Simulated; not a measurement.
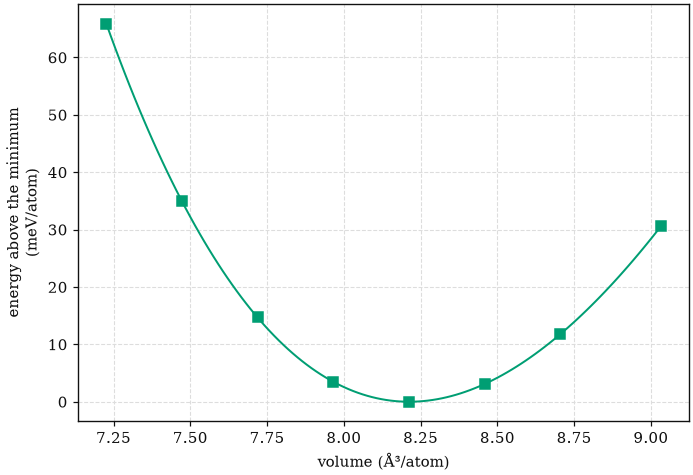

The plot gives the computed energy above the minimum against volume for LiCoO₂, space group R-3m (No. 166).

The given structure:
```yaml
crystal:
  lattice:
    - [1.42445, 0.82241, 4.67321]
    - [-1.42445, 0.82241, 4.67321]
    - [0.00000, -1.64481, 4.67321]
  atoms:
    - { symbol: Li, position: [0.00000, 0.00000, 0.00000] }
    - { symbol: Co, position: [0.50000, 0.50000, 0.50000] }
    - { symbol: O, position: [0.23905, 0.23905, 0.23905] }
    - { symbol: O, position: [0.76095, 0.76095, 0.76095] }
```

Calculation: third-order Birch-Murnaghan fit to density functional energies at scaled volumes of the given relaxed cell, shape and atoms relaxed at each volume (as far as symmetry leaves them free); energies count from the fitted minimum; plane waves with PAW datasets, Γ-centred k mesh. Level: PBE, no spin polarisation.

wave cutoff 420 eV; k mesh 12×12×12; occupations Gaussian; smearing width 0.02 eV.

> How stiff is the solid, and where is its volume at rest?

A third-order Birch–Murnaghan fit gives V0 = 8.21 Å³/atom, B0 = 142 GPa and B′ = 4.4.

Caveats: run without spin, though Co often carries a moment.

Wall times with 4 atoms in the input, where recorded: PBE fixed-volume relaxation (7 runs), 32 to 40 s each; PBE cell relaxation, 52 s. They ran on one thread of Arm Neoverse V1. Each time covers all that its run computed. The hosts were shared with other jobs. The program was a development build.
